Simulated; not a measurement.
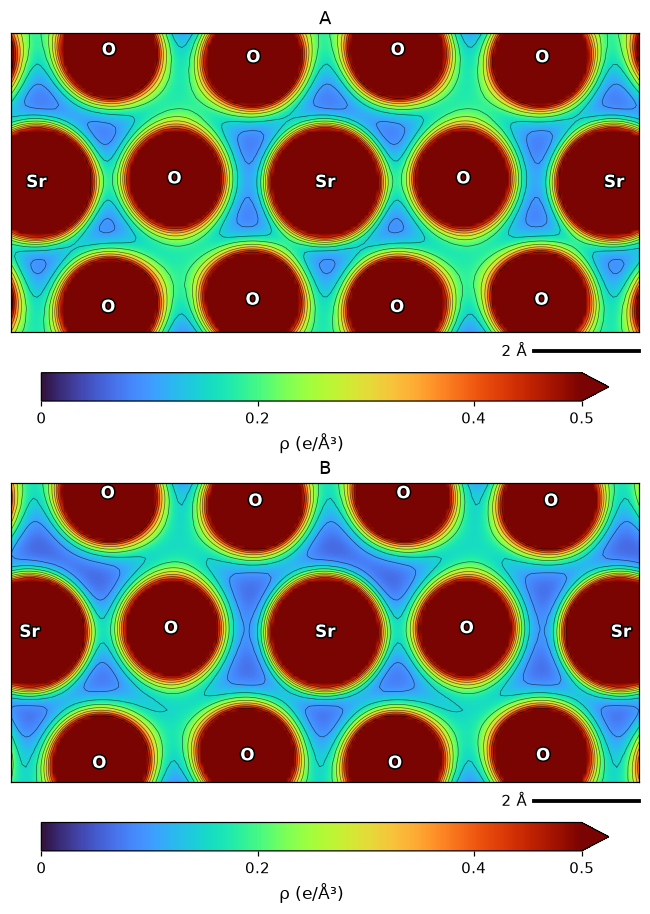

SrTiO3. The valence electron density of two cells that differ in size and shape, on the (101̄) plane of each (indices in the axes of the calculation cell), at one length scale and on one colour scale; one has 11.8 and the other 12.9 Å³ an atom.

The calculation used DFT PBE, scalar-relativistic, plane waves, PAW.

The larger cell:

```
Sr Ti O
1.0
    -2.74336    2.84874    4.02566
     2.84874   -2.74336    4.02566
     2.81752    2.81752   -3.95150
Sr Ti O
2 2 6
Cartesian
  0.0634 2.8595 2.0499
  2.8595 0.0634 2.0499
  0.0000 0.0000 0.0000
  0.0527 0.0527 4.0257
  0.0263 0.0263 2.0128
  0.0790 0.0790 6.0385
  1.3464 4.1424 0.0709
  1.5577 1.3125 0.0371
  1.5765 -1.2195 4.0289
  1.3652 1.6104 4.0627
```

The smaller cell: a = 5.513 Å, b = 5.513 Å, c = 5.513 Å, α = 120.16°, β = 120.16°, γ = 89.73°.

**Which is the denser cell? Describe the effect of the change.**

Panel A is the smaller cell, by 9 % in volume. From the larger cell to the smaller, one Sr–O contact goes from 2.70 to 2.64 Å, and the density at its midpoint from 0.17 to 0.19 e/Å³; the pressure goes from −9 to 5 GPa; the Kohn–Sham gap goes from 1.7 eV to 2.0 eV.

PAW datasets: the set soft_1.

Timing: of two timed runs behind this (PBE single point; inputs of 10 atoms), the shorter took 7.3 s of wall time and the longer 18 s, on 4 threads of Intel Xeon Platinum 8488C (Sapphire Rapids). Launch command: `dft run input.yaml --threads 4 --pin off --max-ram 8192MiB --backend cpu --events-out ev --progress --plain --runs-dir out`. The hosts were shared, and the program was a development build.
